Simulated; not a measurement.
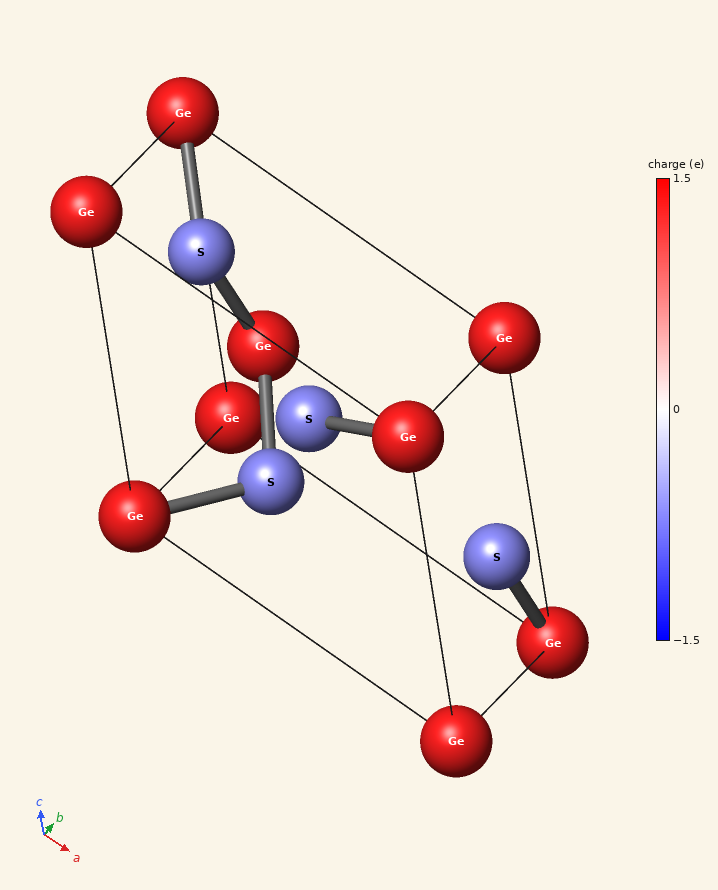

A ball-and-stick picture of a crystal structure, seen slightly off an axis. One cell (the run's own, in a reduced setting) is outlined, and atoms on its boundary appear in each equivalent place. The atoms of this GeS₂ cell are coloured by their Bader charge.

Method used: DFT PBE, scalar-relativistic, plane waves, PAW. It ran with E_cut = 420 eV, k-points about 0.26 Å⁻¹ apart, Gaussian smearing of 0.02 eV, no spin polarisation.

### Which way does the charge move?

Most positive: Ge; most negative: S. Charges: about Ge +1.3 e; S -0.7 e.

Its origin is a structure as deposited in the Crystallography Open Database. Earlier steps of the study may have refined or changed the cell and positions. A calculation with the program used it as input.

Time and hardware: the PBE single point behind this (6 atoms in its input) took 2.8 min (wall time) on one thread of Arm Neoverse V1. The host was shared, and the program was a development build.
